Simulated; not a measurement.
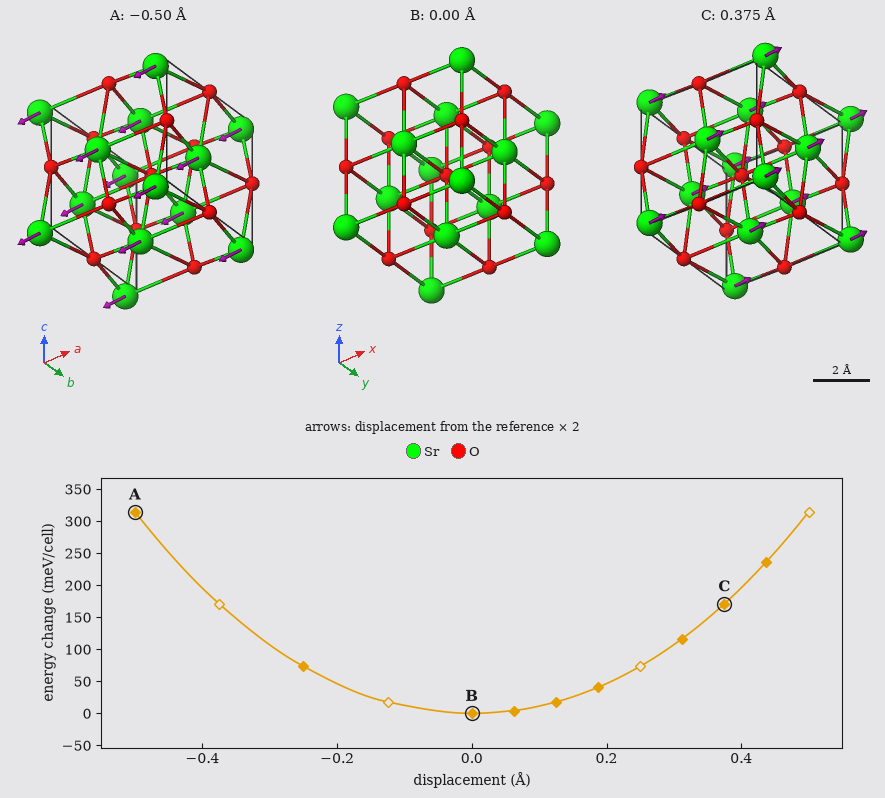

Energy scan for a crystal of SrO (Fm-3m), in which the whole Sr sublattice is shifted rigidly, along Cartesian [1 1 1], all else fixed. The lettered frames are marked on the plot. Hollow markers are points alike by symmetry, not computed again. Style: ball-and-stick. Shown: the conventional cell (4 times the calculation's cell), from a free direction. Purple arrows: displacements from the reference. Lengths and directions refer to the drawn axes.

Theory: DFT r2SCAN, scalar-relativistic, plane waves, PAW. (plane-wave cutoff 500 eV; k-point mesh 8 × 8 × 8; occupations gaussian; smearing width 0.05 eV; no spin polarisation). Energies (free energies at the smearing named) are counted from the relaxed crystal.

What does the scan show?

The lowest computed point lies at the displacement 0.00 Å (0 meV/cell). A fit over the points gives a curvature at zero of about 2.3 eV/Å² per cell. The well is symmetric. At the highest point the shortest interatomic distance is 2.33 Å, against 2.58 Å in the reference. The distortion takes the space group from Fm-3m to R3m.

Time and hardware: 9 of the runs behind this (r2SCAN single point; inputs of 2 atoms) took 2.7 to 7.5 s of wall time each (median 7.2 s), on one thread (processor not recorded). The program was a development build.
